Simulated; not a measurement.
A structure file:

```yaml
crystal:
  lattice:
    - [3.49418, 0.00000, 0.00000]
    - [-1.74709, 3.02605, 0.00000]
    - [0.00000, 0.00000, 14.84597]
  atoms:
    - { symbol: Te, position: [0.33333, 0.66667, 0.62823] }
    - { symbol: Te, position: [0.66667, 0.33333, 0.12823] }
    - { symbol: Te, position: [0.66667, 0.33333, 0.37177] }
    - { symbol: Te, position: [0.33333, 0.66667, 0.87177] }
    - { symbol: Mo, position: [0.33333, 0.66667, 0.25000] }
    - { symbol: Mo, position: [0.66667, 0.33333, 0.75000] }
```

Say what kind of structure these coordinates give.

Answer. The formula is Te2Mo. The symmetry is that of P6_3/mmc (No. 194), on a primitive hexagonal lattice. The prototype is 2H molybdenite (MoS₂) type. Counting shared atoms by their share gives 4 Te, 2 Mo, or 6 atoms. Te is surrounded by three Mo in a trigonal pyramidal arrangement at 2.71 Å. Mo is linked to six Te in a trigonal prismatic arrangement at 2.71 Å. The contacts within bonding distance build Te2Mo layers parallel to (001).

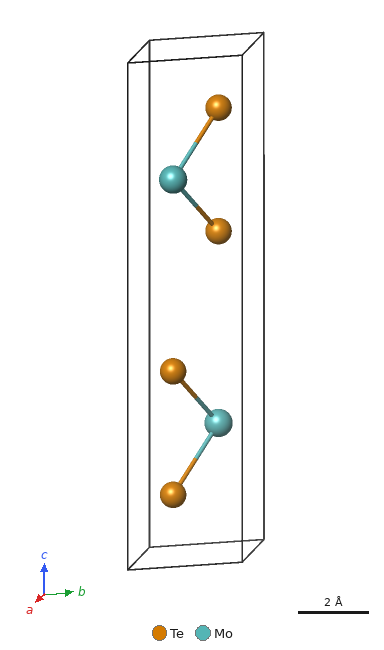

The crystal in a ball-and-stick representation, seen slightly off an axis. The conventional unit cell is outlined; an atom on or near a face, edge or corner is repeated at each equivalent position.

The starting point was a structure listed in the Materials Project. Earlier steps of the study may have refined or changed the cell and positions. It went into a calculation with the program.

Timing: the run behind this (6 atoms in its input, 2 SCF iterations) took 54 s of wall time on one thread of Intel Xeon Platinum 8488C (Sapphire Rapids), with a peak memory of 0.59 GiB. Launch command: `dft run input.yaml --threads 1 --pin off --max-ram 2560MiB --backend cpu --events-out ev --progress --plain --runs-dir out`. The host was shared with other jobs. The program was a development build.
